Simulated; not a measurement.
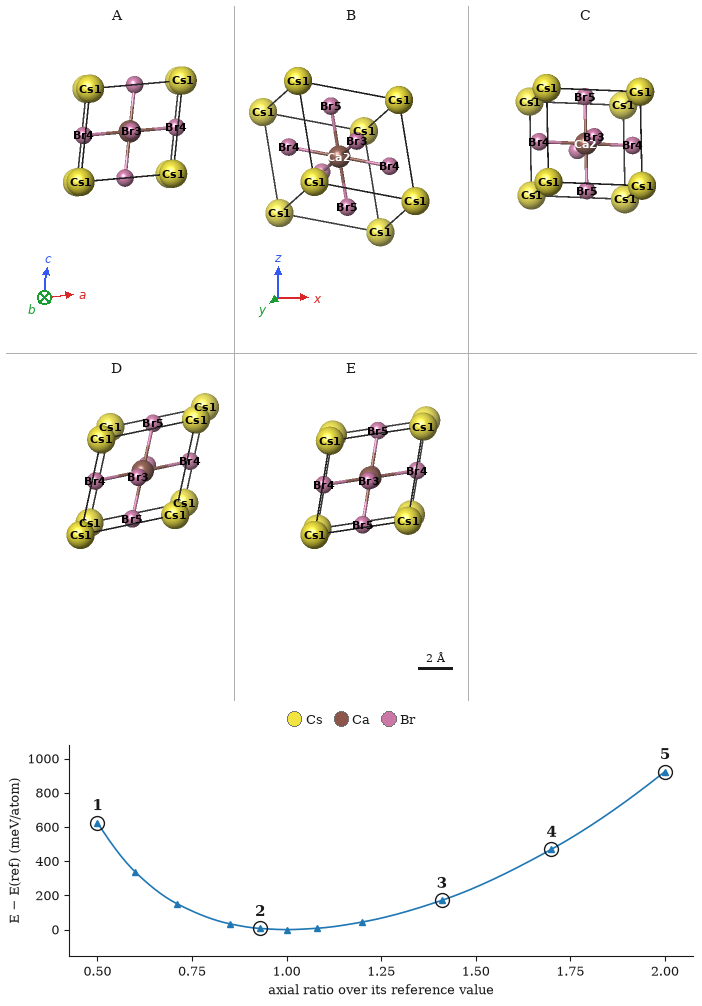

Solid CsCaBr₃ (Pm-3m): the ratio of the cell's length along [111] to its lengths across, counted as 1 for the reference, is changed at fixed volume (a trigonal path), with the atoms kept at their fractional coordinates. x, y and z are the Cartesian axes of the input. The frames are shuffled; the numbered points of the plot belong to them. Style: ball-and-stick. Shown: the cell of the calculation, along the b axis, with a slight tilt.

The calculation used DFT PBE, scalar-relativistic, plane waves, PAW. Set-up: plane-wave cutoff 420 eV; k-point mesh 6 × 6 × 6; occupations gaussian; smearing width 0.05 eV; no spin polarisation. Energies (free energies at the smearing named) are counted from the cell as listed in its source, which wasn't relaxed.

Question: Match the frames to the points.

Answer: Point 1 is frame B (the relative ratio 0.50, 626 meV/atom); 2 is frame C (the relative ratio 0.93, 7 meV/atom); 3 is frame A (the relative ratio 1.41, 171 meV/atom); 4 is frame E (the relative ratio 1.70, 470 meV/atom); 5 is frame D (the relative ratio 2.00, 924 meV/atom). Of the computed points the lowest is at the relative ratio 1.00, 0 meV/atom. The end points stand at 626 meV/atom (0.50) and 924 meV/atom (2.00). The unrelaxed reference is under a pressure of 0.6 GPa. The distortion takes the space group from Pm-3m to R-3m. At the relative ratio 2.00 the cell of the drawing goes a 5.709 → 6.408 Å, b 5.709 → 6.408 Å, c 5.709 → 6.408 Å, α 90.0° → 60.0°, β 90.0° → 60.0°, γ 90.0° → 60.0°. The band gap on the mesh, 4.48 eV in the reference, closes at 2.00.

Run times: 11 of the runs behind this (PBE single point; inputs of 5 atoms) took 6 to 9.5 s of wall time each (median 8.8 s), on one thread (processor not recorded). The program was a development build.
